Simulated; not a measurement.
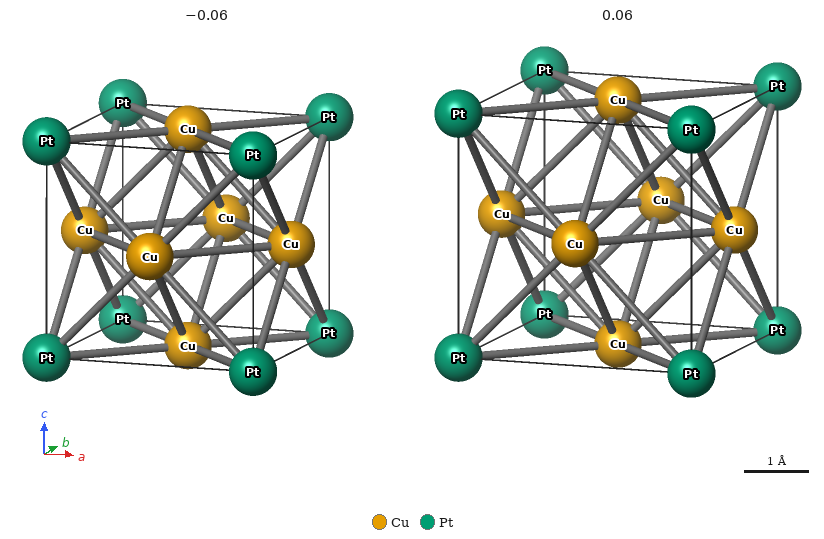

Crystalline Cu$_{3}$Pt (set up in Pm-3m), under equal strain along all axes (cell held, atoms fixed by symmetry), with energies (extrapolated to zero smearing) counted from the relaxed crystal, which is the row at zero. The picture shows the first and the last member. A ball-and-stick model of the cell of the calculation, seen slightly off an axis.

Computed with an electronic-structure code: DFT PBEsol, scalar-relativistic, plane waves, PAW. Settings: plane-wave cutoff 420 eV; k-point mesh 14 × 14 × 14; occupations gaussian; smearing width 0.1 eV; no spin polarisation.

```csv
strain,energy (meV/atom),a (Å)
−0.06,321.02,3.447
−0.04,131.25,3.520
−0.02,30.38,3.593
0.0,0.00,3.666
0.02,25.07,3.740
0.04,?,?
0.06,194.42,3.886
```

> Fill in the missing row.

A parabola through three neighbouring rows (0.0, 0.02, 0.06) gives, with Lagrange weights, (−0.3333)(0.00) + (1.0000)(25.07) + (0.3333)(194.42) = 89.87 meV/atom. The calculation gives 93.26 meV/atom (a = 3.813 Å). The estimate is 3.39 meV/atom too low. From the first member to the last: Cu–Cu 2.437 → 2.748 Å, Cu–Pt 2.437 → 2.748 Å.

The whole series:

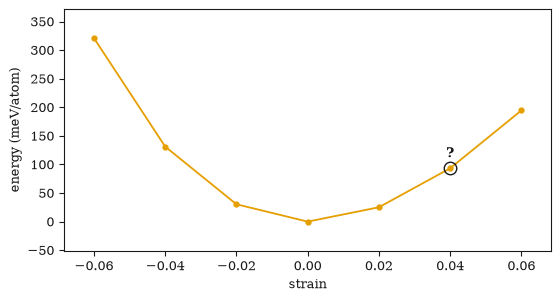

Each member starts from this one structure; whether another phase lies lower wasn't checked.

Timing: 7 of the runs behind this (PBEsol single point; inputs of 4 atoms) took 12 to 18 s of wall time each (median 16 s), on one thread of Arm Neoverse V1. Launch command: `dft run input.yaml --threads 1 --pin off --max-ram 2560MiB --backend cpu --events-out ev --progress --plain --runs-dir out`. The hosts were shared, so the times are rough. The program was a development build.
